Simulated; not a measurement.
**From MoS₂ to MoSe₂**

System: MoS₂ (R3m, 3 atoms in the cell).
Method of run A: DFT PBEsol, scalar-relativistic, plane waves, PAW, spin-polarised.
System of run B: MoSe₂ (R3m, 3 atoms in the cell).

On run A: The structure derives from a Materials Project entry. On run B: The structure was made by swapping elements on the sites of another compound; it need not be a known phase. It belongs to a series of runs on one base structure; here: S -> Se on all its sites. Text and figures count atoms from 1; the logs count them from 0 in places.

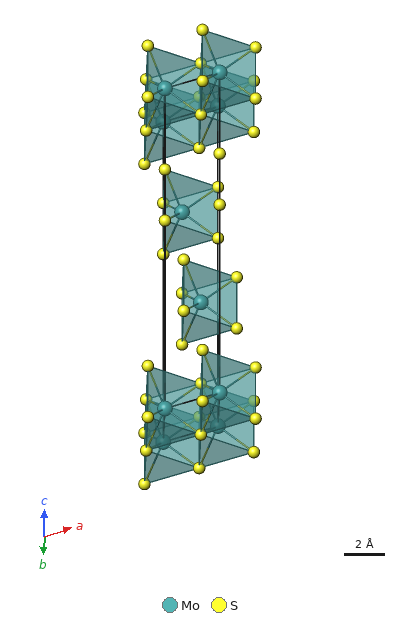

Fig. 1: The input geometry (polyhedral view of the cell 3 times as large as that of the calculation, set on its symmetry axes, seen at an oblique angle; polyhedra are completed across the faces of the cell). An atom can appear more than once, as a periodic image.

Input file, run A:
```yaml
crystal:
  lattice:
    - [1.5921519155, 0.919229337, 6.4820983796]
    - [-1.5921519155, 0.919229337, 6.4820983796]
    - [0.0, -1.838458674, 6.4820983796]
  atoms:
    - { symbol: Mo, position: [0.99977504, 0.99977504, 0.99977504], spin: 1.0 }
    - { symbol: S, position: [0.41293022, 0.41293022, 0.41293022] }
    - { symbol: S, position: [0.25329574, 0.25329574, 0.25329574] }
basis:
  ecutwfc: 420
kpoints:
  mp_grid: { grid: [6, 6, 6] }
hamiltonian:
  xc: pbesol
scf:
  occupations: { method: gaussian, width: 0.1 }
  lower_state_search: "off"
output:
  forces: true
  stress: true
  eigenvalues: true
  populations: true
magnetization:
  spin_polarized: true
```

Command:
```bash
dft run input.yaml --threads 1 --pin off --max-ram 2560MiB --backend cpu --events-out ev --progress --plain --runs-dir out
```

Hardware: 1 thread of Intel Xeon @ 2.50GHz (Skylake/Cascade Lake), 32 GiB of memory available, shared host.

Output, shortened to warnings, some set-up lines, iterations and results (run A):
```
WARN: the starting moments were not kept: the SCF closed with an absolute magnetisation of 3.0e-6 μB, where they sum to 1 μB in size (1 site). That is at most 0.1 of that sum. Measured as dr2_m measures the in/out step, that magnetisation stands 9.9e-13 eV from none, at or under the dr2_threshold of 1.0e-7 eV: it is no larger than a step whose dr2_m would equal this threshold. The system may hold …
Basis set: ecut = 420 eV, 1155 PW (Γ), FFT grids on a1−a3, a2−a3, a3, exchange–correlation on 48×48×96 points (8 copies of the dense FFT grid, shifted against one another)
Symmetry: 6 space group operations
k-points: 32 of 216 (time reversal used)
Initial density: superposition of atomic densities (chi_scale 0.1, normalization cell)
[...]
SCF iter   1: F=—  HF=-6671.486916 eV  |F-HF|=—  |Δ(HF+E_count)|=         —  Δρ=6.46e-2 (↑6.46e-2 ↓3.04e-2)  dr2=6.28e0  dr2_m=3.75e-1  M=0.000 μB ∫|m|=0.215 μB  β_m=0.30  …
SCF iter   2: F=—  HF=-6670.624506 eV  |F-HF|=—  |Δ(HF+E_count)|=   8.62e-1  Δρ=3.50e-2 (↑1.89e-2 ↓3.50e-2)  dr2=3.36e0  dr2_m=1.75e-1  M=0.002 μB ∫|m|=0.234 μB  β_m=0.30  …
SCF iter   3: F=—  HF=-6670.198030 eV  |F-HF|=—  |Δ(HF+E_count)|=   4.26e-1  Δρ=2.40e-2 (↑2.40e-2 ↓1.36e-2)  dr2=4.47e-1  dr2_m=9.99e-2  M=0.000 μB ∫|m|=0.165 μB  β_m=0.30  …
SCF iter   4: F=—  HF=-6670.133185 eV  |F-HF|=—  |Δ(HF+E_count)|=   6.48e-2  Δρ=1.26e-2 (↑1.02e-2 ↓1.26e-2)  dr2=3.66e-2  dr2_m=5.24e-2  M=0.000 μB ∫|m|=0.139 μB  β_m=0.30  …
SCF iter   5: F=—  HF=-6670.136072 eV  |F-HF|=—  |Δ(HF+E_count)|=   2.89e-3  Δρ=8.44e-3 (↑8.44e-3 ↓6.58e-3)  dr2=8.64e-3  dr2_m=2.87e-2  M=0.000 μB ∫|m|=0.109 μB  β_m=0.30  …
[... 7 lines ...]
SCF iter  13: F=—  HF=-6670.147012 eV  |F-HF|=—  |Δ(HF+E_count)|=   3.01e-5  Δρ=7.58e-6 (↑7.58e-6 ↓7.18e-6)  dr2=4.81e-9  dr2_m=2.77e-8  M=0.000 μB ∫|m|=0.000 μB  β_m=0.68  …
SCF iter  14: F=-6670.147012 eV  HF=-6670.147012 eV  |F-HF|=7.29e-10  |Δ(HF+E_count)|=   5.45e-8  Δρ=2.71e-6 (↑2.39e-6 ↓2.71e-6)  dr2=6.22e-9  dr2_m=2.67e-9  M=0.000 μB …
SCF iter  15: F=-6670.147012 eV  HF=-6670.147012 eV  |F-HF|=4.73e-11  |Δ(HF+E_count)|=   3.28e-9  Δρ=4.80e-7 (↑4.80e-7 ↓4.78e-7)  dr2=1.36e-10  dr2_m=1.03e-10  M=0.000 μB …
SCF iter  16: F=-6670.147012 eV  HF=-6670.147012 eV  |F-HF|=1.64e-11  |Δ(HF+E_count)|=  1.35e-10  Δρ=1.76e-7 (↑1.55e-7 ↓1.76e-7)  dr2=6.82e-13  dr2_m=1.39e-11  M=0.000 μB …
SCF 1 converged in 16 iterations: F = -6670.147012 eV  dr2 = 6.82e-13
SCF converged after 16 iterations
Magnetization: 0.0000 μB (13.0000 up, 13.0000 down)
Absolute magnetization: 0.0000 μB (∫|ρ↑−ρ↓|, with the PAW one-centre terms)
Spin contamination: 0.0000 ħ² per cell (⟨S²⟩ above its minimum at these occupations)
Per-site moments (μB) at R_I (Å): [(-7.576492811664274e-7, 0.9924736809673961), (8.071143538172861e-8, 0.9925213576151553), (8.02391116652111e-8, 0.9924736809673961)]
Free energy (F): -6670.147012 eV
Harris-Foulkes:  -6670.147012 eV  (|F-HF|=1.64e-11)
Internal energy: -6670.147012 eV  (E = F + TS)
E sigma→0 (E₀):  -6670.147012 eV
Fermi energy:    10.271804 eV
--- Per-component energies (eV) ---
  E_band       = -182.465538
  E_kinetic    = 654.653154
  E_local      = -2208.597794  (includes V_loc(G=0)·N_el)
  E_nonlocal   = 201.305525
  E_hartree    = 864.215677
  E_xc         = -374.993014
  E_vxc        = -403.663593  (∫ρ·V_xc dr)
  E_paw        = -4311.798157  (= ΣΔE_a)
  E_vpaw       = -154.594199  (= ΣTr[D̂ρ^β])
  E_aug_tail   = 0.000036  (compensation charges beyond the density's cutoff)
  E_ewald      = -1495.265637
  E_core_change = 0.333198  (= ΣΔE_core)
  E_smearing   = -0.000000  (= −TS)
  E_closure    = 0.000000  (closes the sum)
  Σ components = -6670.147012   (vs F -6670.147012, Δ=0.00e0)
--- Forces (eV/Å), atoms counted from 1 ---
  atom   1  Mo    -0.00000000     0.00000000    -0.00123591
  atom   2  S     -0.00000000     0.00000000    -0.13164716
  atom   3  S      0.00000000    -0.00000000     0.13288345
  max |Σ_I F_I| component: 3.83e-7 eV/Å
--- Stress (GPa, compression-positive) ---
       -3.909743       0.000000      -0.000000
        0.000000      -3.909743       0.000000
       -0.000000       0.000000      -1.590076
  P = ⅓ Tr σ = -3.1365 GPa (-31.365 kbar)
--- Löwdin populations: 3 sites ---
  site symbol       q [e]    m [muB]
     0     Mo     13.6887    -0.0000
     1      S      6.0541     0.0000
     2      S      6.0524     0.0000
  spilling = 0.007876 (of n_electrons = 26.000000)
```

For run B the input was changed thus:
```diff
-    - [1.5921519155, 0.919229337, 6.4820983796]
-    - [-1.5921519155, 0.919229337, 6.4820983796]
-    - [0.0, -1.838458674, 6.4820983796]
+    - [1.6568785675, 0.9565992869, 6.6263754121]
+    - [-1.6568785675, 0.9565992869, 6.6263754121]
+    - [0.0, -1.9131985739, 6.6263754121]
-    - { symbol: Mo, position: [0.99977504, 0.99977504, 0.99977504], spin: 1.0 }
-    - { symbol: S, position: [0.41293022, 0.41293022, 0.41293022] }
-    - { symbol: S, position: [0.25329574, 0.25329574, 0.25329574] }
+    - { symbol: Mo, position: [0.9997682906, 0.9997682906, 0.9997682906], spin: 1.0 }
+    - { symbol: Se, position: [0.4157504955, 0.4157504955, 0.4157504955] }
+    - { symbol: Se, position: [0.2504822139, 0.2504822139, 0.2504822139] }
```

Predict how the results change.

The total energies belong to different systems, so their difference says nothing on which is more stable or more accurate. The gap on the mesh goes from 1.06 to 0.98 eV. The pressure goes from −3.14 to −1.47 GPa. The largest force goes from 0.133 to 0.111 eV/Å. The volume per atom goes from 18.97 to 21.01 Å³. The SCF takes 15 iterations against 16. The plane waves at Γ go from 1155 to 1241. On the same kind of shared host run B took about 1.5 times as long.

Output, shortened to warnings, some set-up lines, iterations and results (run B):
```
WARN: the starting moments were not kept: the SCF closed with an absolute magnetisation of 1.9e-6 μB, where they sum to 1 μB in size (1 site). That is at most 0.1 of that sum. Measured as dr2_m measures the in/out step, that magnetisation stands 3.0e-13 eV from none, at or under the dr2_threshold of 1.0e-7 eV: it is no larger than a step whose dr2_m would equal this threshold. The system may hold …
Basis set: ecut = 420 eV, 1241 PW (Γ), FFT grids on a1−a3, a2−a3, a3, exchange–correlation on 48×48×96 points (8 copies of the dense FFT grid, shifted against one another)
Symmetry: 6 space group operations
k-points: 32 of 216 (time reversal used)
Initial density: superposition of atomic densities (chi_scale 0.1, normalization cell)
[...]
SCF iter   1: F=—  HF=-15748.943055 eV  |F-HF|=—  |Δ(HF+E_count)|=         —  Δρ=5.59e-2 (↑5.59e-2 ↓2.41e-2)  dr2=4.50e0  dr2_m=3.62e-1  M=0.000 μB ∫|m|=0.254 μB  β_m=0.30  …
SCF iter   2: F=—  HF=-15748.201548 eV  |F-HF|=—  |Δ(HF+E_count)|=   7.42e-1  Δρ=2.92e-2 (↑2.92e-2 ↓1.76e-2)  dr2=8.05e-1  dr2_m=1.81e-1  M=0.000 μB ∫|m|=0.233 μB  β_m=0.30  …
SCF iter   3: F=—  HF=-15748.066674 eV  |F-HF|=—  |Δ(HF+E_count)|=   1.35e-1  Δρ=1.63e-2 (↑1.63e-2 ↓1.50e-2)  dr2=3.39e-1  dr2_m=9.55e-2  M=0.000 μB ∫|m|=0.196 μB  β_m=0.30  …
SCF iter   4: F=—  HF=-15748.000857 eV  |F-HF|=—  |Δ(HF+E_count)|=   6.58e-2  Δρ=1.07e-2 (↑1.07e-2 ↓8.83e-3)  dr2=2.52e-2  dr2_m=5.18e-2  M=0.000 μB ∫|m|=0.156 μB  β_m=0.30  …
SCF iter   5: F=—  HF=-15748.007224 eV  |F-HF|=—  |Δ(HF+E_count)|=   6.37e-3  Δρ=7.85e-3 (↑6.39e-3 ↓7.85e-3)  dr2=6.27e-3  dr2_m=2.84e-2  M=0.000 μB ∫|m|=0.126 μB  β_m=0.30  …
[... 6 lines ...]
SCF iter  12: F=—  HF=-15748.019781 eV  |F-HF|=—  |Δ(HF+E_count)|=   3.42e-6  Δρ=6.41e-6 (↑5.28e-6 ↓6.41e-6)  dr2=1.47e-7  dr2_m=2.49e-9  M=0.000 μB ∫|m|=0.000 μB  β_m=0.78  …
SCF iter  13: F=-15748.019782 eV  HF=-15748.019781 eV  |F-HF|=5.22e-8  |Δ(HF+E_count)|=   1.12e-8  Δρ=3.52e-6 (↑3.34e-6 ↓3.52e-6)  dr2=5.21e-8  dr2_m=1.85e-9  M=0.000 μB …
SCF iter  14: F=-15748.019782 eV  HF=-15748.019782 eV  |F-HF|=1.59e-9  |Δ(HF+E_count)|=   6.98e-8  Δρ=8.59e-7 (↑8.59e-7 ↓7.26e-7)  dr2=9.96e-10  dr2_m=2.32e-10  M=0.000 μB …
SCF iter  15: F=-15748.019782 eV  HF=-15748.019782 eV  |F-HF|=1.64e-11  |Δ(HF+E_count)|=   2.05e-9  Δρ=1.01e-7 (↑1.01e-7 ↓1.01e-7)  dr2=2.26e-11  dr2_m=2.25e-12  M=0.000 μB …
SCF 1 converged in 15 iterations: F = -15748.019782 eV  dr2 = 2.26e-11
SCF converged after 15 iterations
Magnetization: 0.0000 μB (23.0000 up, 23.0000 down)
Absolute magnetization: 0.0000 μB (∫|ρ↑−ρ↓|, with the PAW one-centre terms)
Spin contamination: 0.0000 ħ² per cell (⟨S²⟩ above its minimum at these occupations)
Per-site moments (μB) at R_I (Å): [(-3.079276157182165e-7, 1.0401064654715177), (3.1664611851834797e-7, 1.0402638444417782), (3.1727221337509326e-7, 1.0401064654715177)]
Free energy (F): -15748.019782 eV
Harris-Foulkes:  -15748.019782 eV  (|F-HF|=1.64e-11)
Internal energy: -15748.019782 eV  (E = F + TS)
E sigma→0 (E₀):  -15748.019782 eV
Fermi energy:    12.093245 eV
--- Per-component energies (eV) ---
  E_band       = -851.451627
  E_kinetic    = 679.227595
  E_local      = -6261.761393  (includes V_loc(G=0)·N_el)
  E_nonlocal   = -1039.788538
  E_hartree    = 2953.347335
  E_xc         = -389.814242
  E_vxc        = -425.638594  (∫ρ·V_xc dr)
  E_paw        = -6879.887502  (= ΣΔE_a)
  E_vpaw       = 289.815775  (= ΣTr[D̂ρ^β])
  E_aug_tail   = -0.001146  (compensation charges beyond the density's cutoff)
  E_ewald      = -4811.568091
  E_core_change = 2.226200  (= ΣΔE_core)
  E_smearing   = -0.000000  (= −TS)
  E_closure    = -0.000000  (closes the sum)
  Σ components = -15748.019782   (vs F -15748.019782, Δ=0.00e0)
--- Forces (eV/Å), atoms counted from 1 ---
  atom   1  Mo     0.00000000     0.00000000    -0.00235941
  atom   2  Se     0.00000000    -0.00000000     0.11074174
  atom   3  Se     0.00000000     0.00000000    -0.10838192
  max |Σ_I F_I| component: 4.08e-7 eV/Å
--- Stress (GPa, compression-positive) ---
       -2.452000       0.000000       0.000000
        0.000000      -2.452000      -0.000000
        0.000000      -0.000000       0.504306
  P = ⅓ Tr σ = -1.4666 GPa (-14.666 kbar)
--- Löwdin populations: 3 sites ---
  site symbol       q [e]    m [muB]
     0     Mo     13.7682    -0.0000
     1     Se     16.0320     0.0000
     2     Se     16.0288     0.0000
  spilling = 0.003718 (of n_electrons = 46.000000)
```

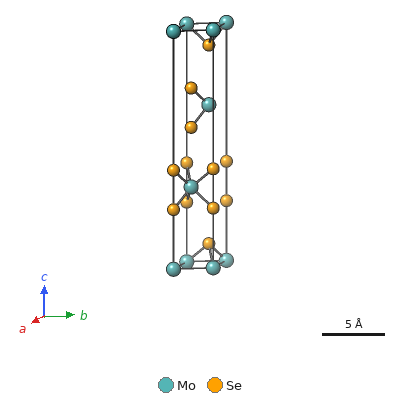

Fig. 2: The input structure of run B (ball-and-stick view of the cell 3 times as large as that of the calculation, set on its symmetry axes, seen slightly off an axis). An atom can appear more than once, as a periodic image.

The two runs side by side:

| quantity | run A | run B |
| --- | --- | --- |
| outcome | converged | converged |
| free energy per atom (eV) | −2223.3823 | −5249.3399 |
| gap on the mesh (eV) | 1.06 | 0.98 |
| net moment of the cell (μB) | 0.00 | 0.00 |
| absolute moment of the cell (μB) | 0.00 | 0.00 |
| pressure (GPa) | −3.14 | −1.47 |
| volume per atom (Å³) | 18.97 | 21.01 |
| largest force (eV/Å) | 0.133 | 0.111 |
| SCF iterations | 16 | 15 |
| irreducible k-points | 32 | 32 |
| plane waves at Γ | 1155 | 1241 |
| wall time (shared host) | 17 s | 25 s |

For both runs: Warnings: starting moments were lost or changed.
